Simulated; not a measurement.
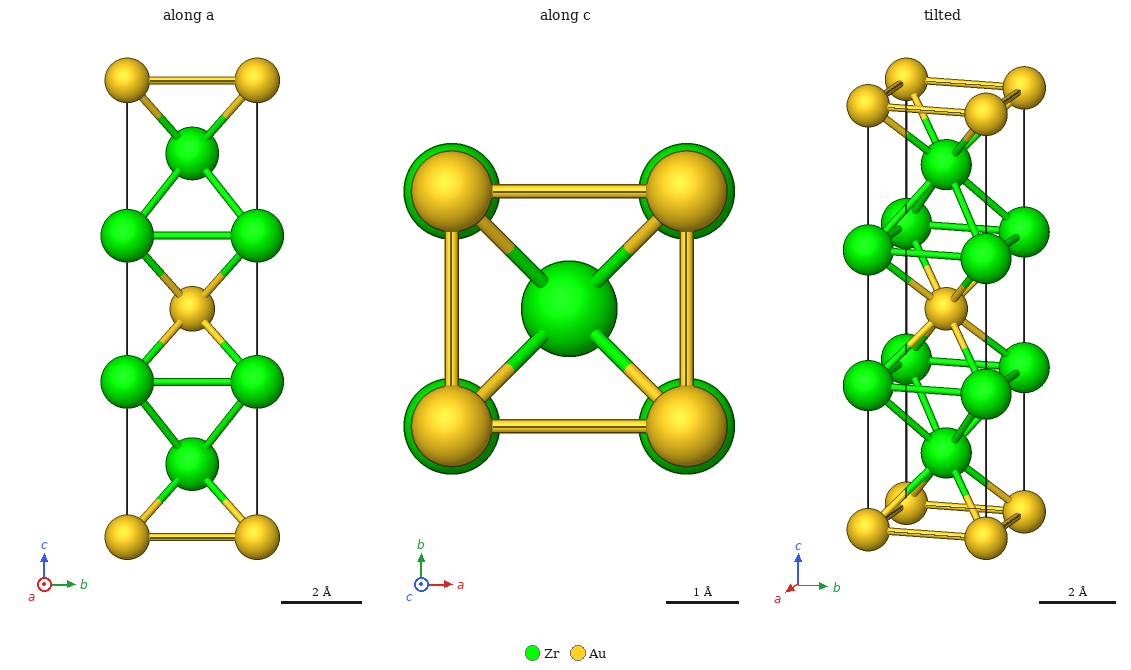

This ball-and-stick model is shown along the a axis, along the c axis and slightly off an axis. The frame is the conventional unit cell; atoms at its boundary are shown with their periodic copies.

The cell is given by a = 3.272 Å, b = 3.272 Å, c = 11.500 Å, α = 90.00°, β = 90.00°, γ = 90.00°.

Sticks mark Au–Au up to 3.32 Å, Au–Zr up to 3.31 Å, Zr–Zr up to 3.38 Å (cut-off distances).

The composition is Zr2Au.

To which lattice type does it belong?

Body-centred tetragonal.

Which of the 230 space groups is it?

I4/mmm (No. 139), with Zr on 4e and Au on 2a.

It goes back to a structure as deposited in the Crystallography Open Database. Earlier steps of the study may have refined or changed the cell and positions. It was the input of a calculation with the program.

At this level of theory the cell isn't at rest (compressed, at 4 GPa), so its distances can differ from those at equilibrium, the more so the softer the solid.

Timing: the PBE single point behind this (3 atoms in its input) took 4.4 s of wall time on one thread (processor not recorded). Launch command: `dft run input.yaml --threads 1 --pin off --max-ram 1331MiB --backend cpu --events-out ev --progress --plain --runs-dir out`. The program was a development build.
